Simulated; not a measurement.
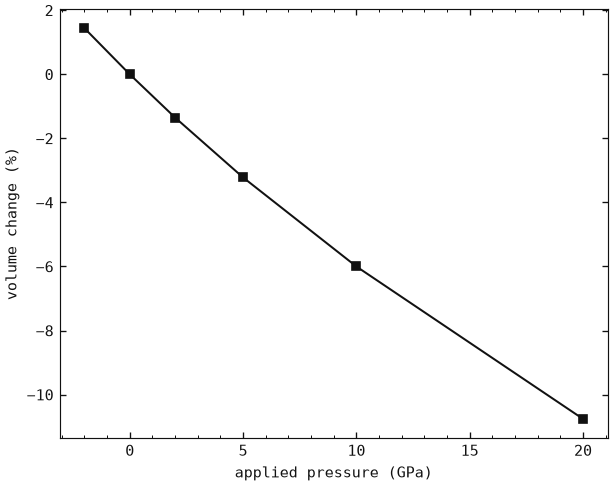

Plotted: volume change against applied pressure for Ti₃Si, space group P6_3/mmc (No. 194).

Structure:
```cif
data_structure
_symmetry_space_group_name_H-M 'P 1'
_symmetry_Int_Tables_number 1
_cell_length_a 5.5838
_cell_length_b 5.5838
_cell_length_c 4.4732
_cell_angle_alpha 90.000
_cell_angle_beta 90.000
_cell_angle_gamma 120.000
_cell_volume 120.78
loop_
_atom_site_label
_atom_site_type_symbol
_atom_site_fract_x
_atom_site_fract_y
_atom_site_fract_z
_atom_site_occupancy
Ti1 Ti 0.34320 0.17160 0.75000 1
Ti2 Ti 0.82840 0.17160 0.75000 1
Ti3 Ti 0.82840 0.65680 0.75000 1
Ti4 Ti 0.65680 0.82840 0.25000 1
Ti5 Ti 0.17160 0.82840 0.25000 1
Ti6 Ti 0.17160 0.34320 0.25000 1
Si1 Si 0.33333 0.66667 0.75000 1
Si2 Si 0.66667 0.33333 0.25000 1
```

How it was computed, with an electronic-structure code: volume, enthalpy and cell of a crystal along a series of hydrostatic pressures at zero temperature, keeping its symmetry; changes are against the given cell; the k mesh follows the cell and the gap; plane waves with PAW datasets, Γ-centred k mesh; energies extrapolated to zero smearing. Level: PBEsol, no spin polarisation.

wave cutoff 420 eV; occupations Gaussian; k mesh at zero pressure 6×6×8; smearing width at zero pressure 0.1 eV.

From this curve and the settings, what does the calculation give for the change of a, change of c and enthalpy change at the same points?

The change of a falls from 0.50 % at applied pressure −2 GPa to −3.99 % at 20 GPa. The change of c falls from 0.43 % at applied pressure −2 GPa to −3.20 % at 20 GPa. The enthalpy change rises from −0.19 eV/atom at applied pressure −2 GPa to 1.78 eV/atom at 20 GPa.

```json
{"applied pressure (GPa)": "-2", "change of a (%)": "0.50", "change of c (%)": "0.43", "enthalpy change (eV/atom)": "-0.19"}
{"applied pressure (GPa)": "0", "change of a (%)": "0.00", "change of c (%)": "0.00", "enthalpy change (eV/atom)": "0.00"}
{"applied pressure (GPa)": "2", "change of a (%)": "-0.47", "change of c (%)": "-0.41", "enthalpy change (eV/atom)": "0.19"}
{"applied pressure (GPa)": "5", "change of a (%)": "-1.14", "change of c (%)": "-0.96", "enthalpy change (eV/atom)": "0.46"}
{"applied pressure (GPa)": "10", "change of a (%)": "-2.16", "change of c (%)": "-1.79", "enthalpy change (eV/atom)": "0.91"}
{"applied pressure (GPa)": "20", "change of a (%)": "-3.99", "change of c (%)": "-3.20", "enthalpy change (eV/atom)": "1.78"}
```

Timing: 6 timed runs behind this (inputs of 8 atoms) took 41 to 82 s of wall time each (median 53 s), on 2 threads of Intel Xeon at 2.5 GHz (Skylake/Cascade Lake). Among them: PBEsol cell relaxation, 82 s. Launch command: `dft run input.yaml --threads 2 --pin off --max-ram 5120MiB --backend cpu --events-out ev --progress --plain --runs-dir out`. The hosts were shared, and the program was a development build.
